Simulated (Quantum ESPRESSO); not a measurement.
**Electronic-structure run, with input and output: TiO₂ (part 1 of 3)**

TiO₂ (P4₂/mnm, 6 atoms in the cell), computed with Kohn-Sham DFT of a periodic cell, r2SCAN, SG15 PBE 1.2 (Quantum ESPRESSO 7.5).

The structure derives from a Materials Project entry. The run did not end well.

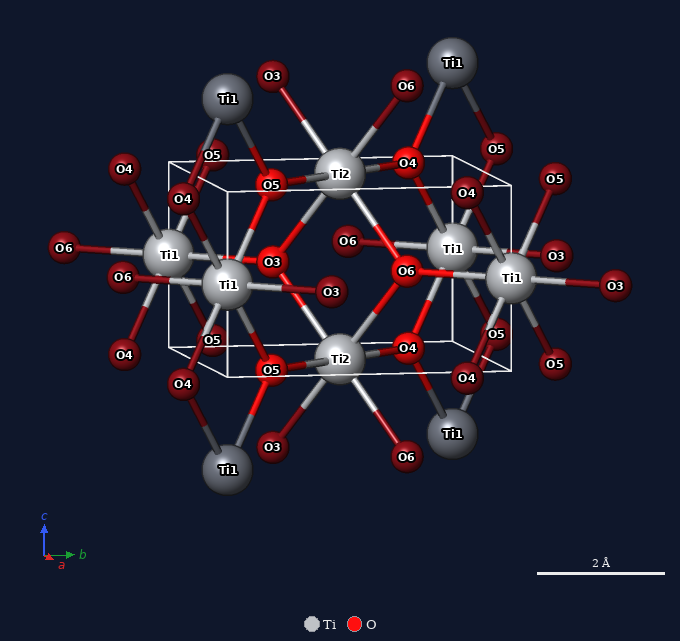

Fig. 1: The structure as given in the input (ball-and-stick view of the cell of the calculation, seen slightly off an axis; neighbours outside the cell are drawn fainter; atoms are numbered from 1 in the order of the input). An atom can appear more than once, as a periodic image.

Input file
```
&CONTROL
  calculation = 'scf'
  prefix = 'pwscf'
  outdir = './tmp'
  pseudo_dir = './pseudo'
  tprnfor = .true.
  tstress = .true.
  disk_io = 'low'
/
&SYSTEM
  ibrav = 0
  celldm(1) = 8
  nat = 6
  ntyp = 2
  ecutwfc = 88
  nbnd = 33
  input_dft = 'r2scan'
  occupations = 'smearing'
  smearing = 'fd'
  degauss = 0.00367493
  nosym = .true.
/
&ELECTRONS
  conv_thr = 1d-08
  electron_maxstep = 120
  mixing_beta = 0.5
/
ATOMIC_SPECIES
Ti    47.8670 Ti_ONCV_PBE-1.2.upf
O     15.9990 O_ONCV_PBE-1.2.upf
CELL_PARAMETERS alat
  1.0865540950003   0.0000000000000   0.0000000000000
  0.0000000000000   1.0865540950003   0.0000000000000
  0.0000000000000   0.0000000000000   0.6990128965849
ATOMIC_POSITIONS crystal
Ti     0.0000000000    0.0000000000    0.5000000000
Ti     0.5000000000    0.5000000000    0.0000000000
O      0.3043213200    0.3043213200    0.5000000000
O      0.1956786800    0.8043213200    0.0000000000
O      0.8043213200    0.1956786800    0.0000000000
O      0.6956786800    0.6956786800    0.5000000000
K_POINTS automatic
4 4 7 0 0 0
```

File bands_first_try.in
```
&CONTROL
  calculation = 'bands'
  prefix = 'pwscf'
  outdir = './tmp'
  pseudo_dir = './pseudo'
  disk_io = 'low'
  verbosity = 'high'
/
&SYSTEM
  ibrav = 0
  celldm(1) = 8
  nat = 6
  ntyp = 2
  ecutwfc = 88
  nbnd = 33
  input_dft = 'r2scan'
  occupations = 'smearing'
  smearing = 'fd'
  degauss = 0.00367493
  nosym = .true.
/
&ELECTRONS
  conv_thr = 1d-08
  electron_maxstep = 120
  mixing_beta = 0.5
  diago_full_acc = .true.
  startingwfc = 'random'
/
ATOMIC_SPECIES
Ti    47.8670 Ti_ONCV_PBE-1.2.upf
O     15.9990 O_ONCV_PBE-1.2.upf
CELL_PARAMETERS alat
  1.0865540950003   0.0000000000000   0.0000000000000
  0.0000000000000   1.0865540950003   0.0000000000000
  0.0000000000000   0.0000000000000   0.6990128965849
ATOMIC_POSITIONS crystal
Ti     0.0000000000    0.0000000000    0.5000000000
Ti     0.5000000000    0.5000000000    0.0000000000
O      0.3043213200    0.3043213200    0.5000000000
O      0.1956786800    0.8043213200    0.0000000000
O      0.8043213200    0.1956786800    0.0000000000
O      0.6956786800    0.6956786800    0.5000000000
K_POINTS crystal
60
 0.0000000000  0.0000000000  0.0000000000 1
 0.0000000000  0.1250000000  0.0000000000 1
 0.0000000000  0.2500000000  0.0000000000 1
 0.0000000000  0.3750000000  0.0000000000 1
 0.0000000000  0.5000000000  0.0000000000 1
 0.1250000000  0.5000000000  0.0000000000 1
 0.2500000000  0.5000000000  0.0000000000 1
 0.3750000000  0.5000000000  0.0000000000 1
 0.5000000000  0.5000000000  0.0000000000 1
 0.4285714286  0.4285714286  0.0000000000 1
 0.3571428571  0.3571428571  0.0000000000 1
 0.2857142857  0.2857142857  0.0000000000 1
 0.2142857143  0.2142857143  0.0000000000 1
 0.1428571429  0.1428571429  0.0000000000 1
 0.0714285714  0.0714285714  0.0000000000 1
 0.0000000000  0.0000000000  0.0000000000 1
 0.0000000000  0.0000000000  0.0625000000 1
 0.0000000000  0.0000000000  0.1250000000 1
 0.0000000000  0.0000000000  0.1875000000 1
 0.0000000000  0.0000000000  0.2500000000 1
 0.0000000000  0.0000000000  0.3125000000 1
 0.0000000000  0.0000000000  0.3750000000 1
 0.0000000000  0.0000000000  0.4375000000 1
 0.0000000000  0.0000000000  0.5000000000 1
 0.0000000000  0.1000000000  0.5000000000 1
 0.0000000000  0.2000000000  0.5000000000 1
 0.0000000000  0.3000000000  0.5000000000 1
 0.0000000000  0.4000000000  0.5000000000 1
 0.0000000000  0.5000000000  0.5000000000 1
 0.1000000000  0.5000000000  0.5000000000 1
 0.2000000000  0.5000000000  0.5000000000 1
 0.3000000000  0.5000000000  0.5000000000 1
 0.4000000000  0.5000000000  0.5000000000 1
 0.5000000000  0.5000000000  0.5000000000 1
 0.4285714286  0.4285714286  0.5000000000 1
 0.3571428571  0.3571428571  0.5000000000 1
 0.2857142857  0.2857142857  0.5000000000 1
 0.2142857143  0.2142857143  0.5000000000 1
 0.1428571429  0.1428571429  0.5000000000 1
 0.0714285714  0.0714285714  0.5000000000 1
 0.0000000000  0.0000000000  0.5000000000 1
 0.0000000000  0.5000000000  0.0000000000 1
 0.0000000000  0.5000000000  0.0555555556 1
 0.0000000000  0.5000000000  0.1111111111 1
 0.0000000000  0.5000000000  0.1666666667 1
 0.0000000000  0.5000000000  0.2222222222 1
 0.0000000000  0.5000000000  0.2777777778 1
 0.0000000000  0.5000000000  0.3333333333 1
 0.0000000000  0.5000000000  0.3888888889 1
 0.0000000000  0.5000000000  0.4444444444 1
 0.0000000000  0.5000000000  0.5000000000 1
 0.5000000000  0.5000000000  0.0000000000 1
 0.5000000000  0.5000000000  0.0625000000 1
 0.5000000000  0.5000000000  0.1250000000 1
 0.5000000000  0.5000000000  0.1875000000 1
 0.5000000000  0.5000000000  0.2500000000 1
 0.5000000000  0.5000000000  0.3125000000 1
 0.5000000000  0.5000000000  0.3750000000 1
 0.5000000000  0.5000000000  0.4375000000 1
 0.5000000000  0.5000000000  0.5000000000 1
```

File bands.in
```
&CONTROL
  calculation = 'bands'
  prefix = 'pwscf'
  outdir = './tmp'
  pseudo_dir = './pseudo'
  disk_io = 'low'
  verbosity = 'high'
/
&SYSTEM
  ibrav = 0
  celldm(1) = 8
  nat = 6
  ntyp = 2
  ecutwfc = 88
  nbnd = 33
  input_dft = 'r2scan'
  occupations = 'smearing'
  smearing = 'fd'
  degauss = 0.00367493
  nosym = .true.
/
&ELECTRONS
  conv_thr = 1d-08
  electron_maxstep = 120
  mixing_beta = 0.5
  diago_full_acc = .true.
/
ATOMIC_SPECIES
Ti    47.8670 Ti_ONCV_PBE-1.2.upf
O     15.9990 O_ONCV_PBE-1.2.upf
CELL_PARAMETERS alat
  1.0865540950003   0.0000000000000   0.0000000000000
  0.0000000000000   1.0865540950003   0.0000000000000
  0.0000000000000   0.0000000000000   0.6990128965849
ATOMIC_POSITIONS crystal
Ti     0.0000000000    0.0000000000    0.5000000000
Ti     0.5000000000    0.5000000000    0.0000000000
O      0.3043213200    0.3043213200    0.5000000000
O      0.1956786800    0.8043213200    0.0000000000
O      0.8043213200    0.1956786800    0.0000000000
O      0.6956786800    0.6956786800    0.5000000000
K_POINTS crystal
60
 0.0000000000  0.0000000000  0.0000000000 1
 0.0000000000  0.1250000000  0.0000000000 1
 0.0000000000  0.2500000000  0.0000000000 1
 0.0000000000  0.3750000000  0.0000000000 1
 0.0000000000  0.5000000000  0.0000000000 1
 0.1250000000  0.5000000000  0.0000000000 1
 0.2500000000  0.5000000000  0.0000000000 1
 0.3750000000  0.5000000000  0.0000000000 1
 0.5000000000  0.5000000000  0.0000000000 1
 0.4285714286  0.4285714286  0.0000000000 1
 0.3571428571  0.3571428571  0.0000000000 1
 0.2857142857  0.2857142857  0.0000000000 1
 0.2142857143  0.2142857143  0.0000000000 1
 0.1428571429  0.1428571429  0.0000000000 1
 0.0714285714  0.0714285714  0.0000000000 1
 0.0000000000  0.0000000000  0.0000000000 1
 0.0000000000  0.0000000000  0.0625000000 1
 0.0000000000  0.0000000000  0.1250000000 1
 0.0000000000  0.0000000000  0.1875000000 1
 0.0000000000  0.0000000000  0.2500000000 1
 0.0000000000  0.0000000000  0.3125000000 1
 0.0000000000  0.0000000000  0.3750000000 1
 0.0000000000  0.0000000000  0.4375000000 1
 0.0000000000  0.0000000000  0.5000000000 1
 0.0000000000  0.1000000000  0.5000000000 1
 0.0000000000  0.2000000000  0.5000000000 1
 0.0000000000  0.3000000000  0.5000000000 1
 0.0000000000  0.4000000000  0.5000000000 1
 0.0000000000  0.5000000000  0.5000000000 1
 0.1000000000  0.5000000000  0.5000000000 1
 0.2000000000  0.5000000000  0.5000000000 1
 0.3000000000  0.5000000000  0.5000000000 1
 0.4000000000  0.5000000000  0.5000000000 1
 0.5000000000  0.5000000000  0.5000000000 1
 0.4285714286  0.4285714286  0.5000000000 1
 0.3571428571  0.3571428571  0.5000000000 1
 0.2857142857  0.2857142857  0.5000000000 1
 0.2142857143  0.2142857143  0.5000000000 1
 0.1428571429  0.1428571429  0.5000000000 1
 0.0714285714  0.0714285714  0.5000000000 1
 0.0000000000  0.0000000000  0.5000000000 1
 0.0000000000  0.5000000000  0.0000000000 1
 0.0000000000  0.5000000000  0.0555555556 1
 0.0000000000  0.5000000000  0.1111111111 1
 0.0000000000  0.5000000000  0.1666666667 1
 0.0000000000  0.5000000000  0.2222222222 1
 0.0000000000  0.5000000000  0.2777777778 1
 0.0000000000  0.5000000000  0.3333333333 1
 0.0000000000  0.5000000000  0.3888888889 1
 0.0000000000  0.5000000000  0.4444444444 1
 0.0000000000  0.5000000000  0.5000000000 1
 0.5000000000  0.5000000000  0.0000000000 1
 0.5000000000  0.5000000000  0.0625000000 1
 0.5000000000  0.5000000000  0.1250000000 1
 0.5000000000  0.5000000000  0.1875000000 1
 0.5000000000  0.5000000000  0.2500000000 1
 0.5000000000  0.5000000000  0.3125000000 1
 0.5000000000  0.5000000000  0.3750000000 1
 0.5000000000  0.5000000000  0.4375000000 1
 0.5000000000  0.5000000000  0.5000000000 1
```

Launch command:
```bash
OMP_NUM_THREADS=1 mpirun -n 2 pw.x -nk 2 -in pw.in > pw.out
OMP_NUM_THREADS=1 mpirun -n 2 pw.x -nk 2 -in bands_first_try.in > bands_first_try.out
OMP_NUM_THREADS=1 mpirun -n 2 pw.x -nk 2 -in bands.in > bands.out
```

The program's output
```
This program is part of the open-source Quantum ESPRESSO suite
     for quantum simulation of materials; please cite
         "P. Giannozzi et al., J. Phys.:Condens. Matter 21 395502 (2009);
         "P. Giannozzi et al., J. Phys.:Condens. Matter 29 465901 (2017);
         "P. Giannozzi et al., J. Chem. Phys. 152 154105 (2020);
          URL
     in publications or presentations arising from this work. More details at

     IMPORTANT: XC functional enforced from input :
     Exchange-correlation= R2SCAN
                           (   0   0   0   0   0 497 498)
     Any further DFT definition will be discarded
     Please, verify this is what you really want

     K-points division:     npool     =       2
     Subspace diagonalization in iterative solution of the eigenvalue problem:
     a serial algorithm will be used

     G-vector sticks info
     --------------------
     sticks:   dense  smooth     PW     G-vecs:    dense   smooth      PW
     Sum        2101    2101    609                47189    47189    7265

     Using Slab Decomposition

     bravais-lattice index     =            0
     lattice parameter (alat)  =       8.0000  a.u.
     unit-cell volume          =     422.5303 (a.u.)^3
     number of atoms/cell      =            6
     number of atomic types    =            2
     number of electrons       =        48.00
     number of Kohn-Sham states=           33
     kinetic-energy cutoff     =      88.0000  Ry
     charge density cutoff     =     352.0000  Ry
     scf convergence threshold =      1.0E-08
     mixing beta               =       0.5000
     number of iterations used =            8  plain     mixing
     Exchange-correlation= R2SCAN
                           (   0   0   0   0   0 497 498)

     celldm(1)=   8.000000  celldm(2)=   0.000000  celldm(3)=   0.000000
     celldm(4)=   0.000000  celldm(5)=   0.000000  celldm(6)=   0.000000

     crystal axes: (cart. coord. in units of alat)
               a(1) = (   1.086554   0.000000   0.000000 )
               a(2) = (   0.000000   1.086554   0.000000 )
               a(3) = (   0.000000   0.000000   0.699013 )

     reciprocal axes: (cart. coord. in units 2 pi/alat)
               b(1) = (  0.920341  0.000000  0.000000 )
               b(2) = (  0.000000  0.920341  0.000000 )
               b(3) = (  0.000000  0.000000  1.430589 )

     PseudoPot. # 1 for Ti read from file:
     Ti_ONCV_PBE-1.2.upf
     Pseudo is Norm-conserving, Zval = 12.0
     Generated using ONCVPSP code by D. R. Hamann
     Using radial grid of  602 points,  6 beta functions with:
                l(1) =   0
                l(2) =   0
                l(3) =   1
                l(4) =   1
                l(5) =   2
                l(6) =   2

     PseudoPot. # 2 for O  read from file:
     O_ONCV_PBE-1.2.upf
     Pseudo is Norm-conserving, Zval =  6.0
     Generated using ONCVPSP code by D. R. Hamann
     Using radial grid of  602 points,  4 beta functions with:
                l(1) =   0
                l(2) =   0
                l(3) =   1
                l(4) =   1

     atomic species   valence    mass     pseudopotential
     Ti               12.00    47.86700     Ti( 1.00)
     O                 6.00    15.99900     O ( 1.00)

     No symmetry found

   Cartesian axes

     site n.     atom                  positions (alat units)
         1        Ti     tau(   1) = (   0.0000000   0.0000000   0.3495064  )
         2        Ti     tau(   2) = (   0.5432770   0.5432770   0.0000000  )
         3        O      tau(   3) = (   0.3306616   0.3306616   0.3495064  )
         4        O      tau(   4) = (   0.2126155   0.8739386   0.0000000  )
         5        O      tau(   5) = (   0.8739386   0.2126155   0.0000000  )
         6        O      tau(   6) = (   0.7558925   0.7558925   0.3495064  )

     number of k points=    58  Fermi-Dirac smearing, width (Ry)=  0.0037
                       cart. coord. in units 2pi/alat
        k(    1) = (   0.0000000   0.0000000   0.0000000), wk =   0.0178571
        k(    2) = (   0.0000000   0.0000000   0.2043698), wk =   0.0357143
        k(    3) = (   0.0000000   0.0000000   0.4087396), wk =   0.0357143
        k(    4) = (   0.0000000   0.0000000   0.6131095), wk =   0.0357143
        k(    5) = (   0.0000000   0.2300852   0.0000000), wk =   0.0357143
        k(    6) = (   0.0000000   0.2300852   0.2043698), wk =   0.0357143
        k(    7) = (   0.0000000   0.2300852   0.4087396), wk =   0.0357143
        k(    8) = (   0.0000000   0.2300852   0.6131095), wk =   0.0357143
        k(    9) = (   0.0000000   0.2300852  -0.6131095), wk =   0.0357143
        k(   10) = (   0.0000000   0.2300852  -0.4087396), wk =   0.0357143
        k(   11) = (   0.0000000   0.2300852  -0.2043698), wk =   0.0357143
        k(   12) = (   0.0000000  -0.4601704   0.0000000), wk =   0.0178571
        k(   13) = (   0.0000000  -0.4601704   0.2043698), wk =   0.0357143
        k(   14) = (   0.0000000  -0.4601704   0.4087396), wk =   0.0357143
        k(   15) = (   0.0000000  -0.4601704   0.6131095), wk =   0.0357143
        k(   16) = (   0.2300852   0.0000000   0.0000000), wk =   0.0357143
        k(   17) = (   0.2300852   0.0000000   0.2043698), wk =   0.0357143
        k(   18) = (   0.2300852   0.0000000   0.4087396), wk =   0.0357143
        k(   19) = (   0.2300852   0.0000000   0.6131095), wk =   0.0357143
        k(   20) = (   0.2300852   0.0000000  -0.6131095), wk =   0.0357143
        k(   21) = (   0.2300852   0.0000000  -0.4087396), wk =   0.0357143
        k(   22) = (   0.2300852   0.0000000  -0.2043698), wk =   0.0357143
        k(   23) = (   0.2300852   0.2300852   0.0000000), wk =   0.0357143
        k(   24) = (   0.2300852   0.2300852   0.2043698), wk =   0.0357143
        k(   25) = (   0.2300852   0.2300852   0.4087396), wk =   0.0357143
        k(   26) = (   0.2300852   0.2300852   0.6131095), wk =   0.0357143
        k(   27) = (   0.2300852   0.2300852  -0.6131095), wk =   0.0357143
        k(   28) = (   0.2300852   0.2300852  -0.4087396), wk =   0.0357143
        k(   29) = (   0.2300852   0.2300852  -0.2043698), wk =   0.0357143
        k(   30) = (   0.2300852  -0.4601704   0.0000000), wk =   0.0357143
        k(   31) = (   0.2300852  -0.4601704   0.2043698), wk =   0.0357143
        k(   32) = (   0.2300852  -0.4601704   0.4087396), wk =   0.0357143
        k(   33) = (   0.2300852  -0.4601704   0.6131095), wk =   0.0357143
        k(   34) = (   0.2300852  -0.4601704  -0.6131095), wk =   0.0357143
        k(   35) = (   0.2300852  -0.4601704  -0.4087396), wk =   0.0357143
        k(   36) = (   0.2300852  -0.4601704  -0.2043698), wk =   0.0357143
        k(   37) = (   0.2300852  -0.2300852   0.0000000), wk =   0.0357143
        k(   38) = (   0.2300852  -0.2300852   0.2043698), wk =   0.0357143
        k(   39) = (   0.2300852  -0.2300852   0.4087396), wk =   0.0357143
        k(   40) = (   0.2300852  -0.2300852   0.6131095), wk =   0.0357143
        k(   41) = (   0.2300852  -0.2300852  -0.6131095), wk =   0.0357143
        k(   42) = (   0.2300852  -0.2300852  -0.4087396), wk =   0.0357143
        k(   43) = (   0.2300852  -0.2300852  -0.2043698), wk =   0.0357143
        k(   44) = (  -0.4601704   0.0000000   0.0000000), wk =   0.0178571
        k(   45) = (  -0.4601704   0.0000000   0.2043698), wk =   0.0357143
        k(   46) = (  -0.4601704   0.0000000   0.4087396), wk =   0.0357143
```

A run of the r2SCAN band structure behind this (6 atoms in its input) lasted 7.3 min of wall time on 2 MPI ranks of Intel Xeon Platinum 8259CL (Skylake/Cascade Lake). The host was shared with other jobs.
